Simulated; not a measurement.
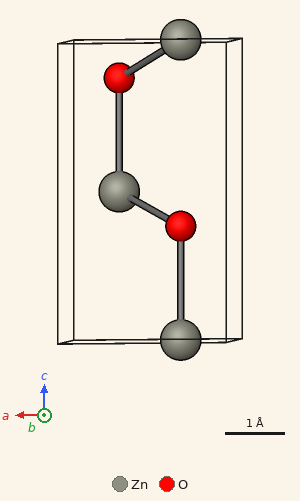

Lattice vibrations of a crystal of ZnO relaxed at 11 GPa, space group P6₃mc (No. 186), at the zone centre. The picture is a ball-and-stick view of the cell of the calculation, seen from a free direction.

Level of theory: DFT PBEsol, scalar-relativistic, plane waves, PAW. (plane-wave cutoff 420 eV; k-point mesh 12 × 12 × 6; occupations fixed; target pressure 11 GPa; no spin polarisation)

Frequencies are those without the non-analytic (LO–TO) term.

> Give the spectrum at this point.

The calculation's cell holds 4 atoms, so there are 9 optical modes, in 6 levels. The optical modes span 2E₂ + 2B₁ + A₁ + E₁. No level is unstable.

```
level  symmetry  frequency (cm⁻¹)                    activity
    1        E₂                75                Raman-active
    2        B₁               266                      silent
    3        A₁               422  infrared- and Raman-active
    4        E₁               441  infrared- and Raman-active
    5        E₂               476                Raman-active
    6        B₁               580                      silent
```

The displacement patterns (one member of each degenerate set):

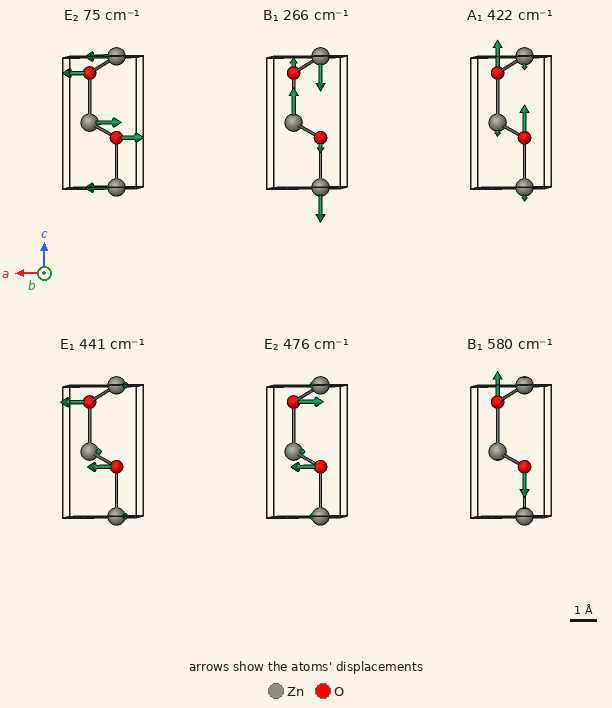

Time and hardware: the PBEsol phonon run behind this took 6.2 min (wall time) on one thread of Intel Xeon Platinum 8259CL (Skylake/Cascade Lake), with a peak memory of 1.6 GiB. The command was `dft run input.yaml --threads 1 --pin off --max-ram 3072MiB --backend cpu --events-out ev --progress --plain --runs-dir out`. The host was shared with other jobs. The program was a development build.
